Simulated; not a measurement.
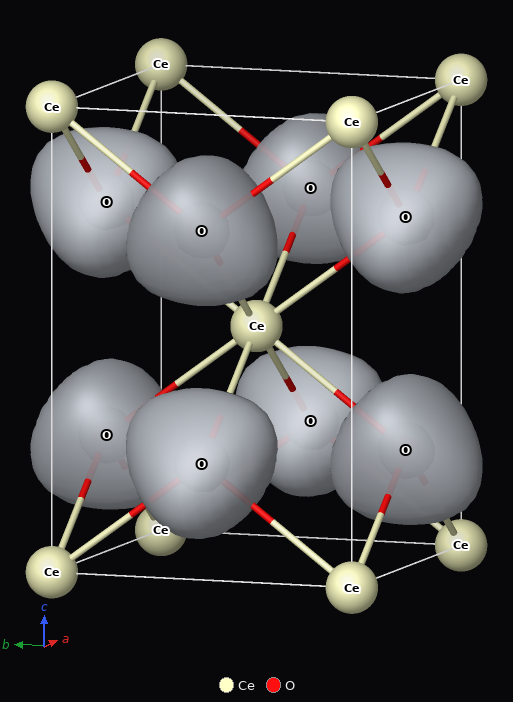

Figure 1: CeO2. Isosurface of the ELF at 0.65 (grey), seen at an oblique angle. Only the valence region is drawn (cores and ρ < 0.01 e/Å³ removed). Sticks mark near contacts.

Space group I4/mmm; computed pressure about 25 GPa in this cell; the SCF solution may not be the lowest one; no Hubbard U on the f states and no spin–orbit coupling; the program warned that a starting moment wasn't kept; spin-polarised, but the moments vanished.

Method: Kohn-Sham DFT of a periodic cell, PBE, built-in PAW.

Input

```
crystal:
  lattice:
    - [0.0, 2.595504, 2.70365]
    - [2.595504, 0.0, 2.70365]
    - [2.595504, 2.595504, 0.0]
  atoms:
    - { symbol: Ce, position: [0.0, 0.0, 0.0], spin: 1.0 }
    - { symbol: O, position: [0.75, 0.75, 0.75] }
    - { symbol: O, position: [0.25, 0.25, 0.25] }
hamiltonian:
  xc: pbe
  pseudopotentials: { kind: paw }
magnetization:
  spin_polarized: true
kpoints:
  mp_grid: { grid: [7, 7, 7] }
  band_path:
    path:
      - [[0.0, 0.0, 0.0], [0.0, 0.5, 0.5], [-0.2304, 0.5, 0.2696], [-0.3652, 0.3652, 0.0], [0.0, 0.0, 0.0], [0.5, 0.5, 0.0], [0.3652, 0.6348, 0.0], [0.0, 0.5, 0.0], [0.25, 0.75, 0.5], [0.5, 0.7696, 0.2696], [0.5, 0.5, 0.0]]
      - [[0.0, 0.5, 0.5], [0.25, 0.75, 0.5]]
    npoints: 14
scf:
  occupations: { method: fermi_dirac, width: 0.05 }
  n_extra_bands: 7
output:
  forces: true
  stress: true
  eigenvalues: true
  fatbands: true
  write_density: true
  write_potential: true
  elf: true
  volumetric_format: npy
```

Launched as:

```sh
dft run input.yaml --threads 2 --pin off --max-ram 5632MiB --backend cpu --events-out ev --progress --plain --runs-dir out
```

Below, planes, directions and counts refer to the conventional cell (a = 3.67 Å, b = 3.67 Å, c = 5.41 Å, α = 90.00°, β = 90.00°, γ = 90.00°).

**Identify the bonds, lone pairs and shells in this picture.**

The surface consists of four regions wrapped around O (the valence shell of each), counted in one cell of 6 atoms. Regions shared between cells count once.

Values along some short contacts:
Ce–O (2.28 Å): the ELF peaks at about 0.80 in the valence shell of O, 0.6 Å from its nucleus, and drops to about 0.25 between the two atoms (no shared electron pair shows on this line).

The PBE band structure behind this (3 atoms in its input) took 6.5 s of wall time on 2 threads of Arm Neoverse V2, with a peak memory of 0.37 GiB. The host was shared with other jobs. The program was a development build.
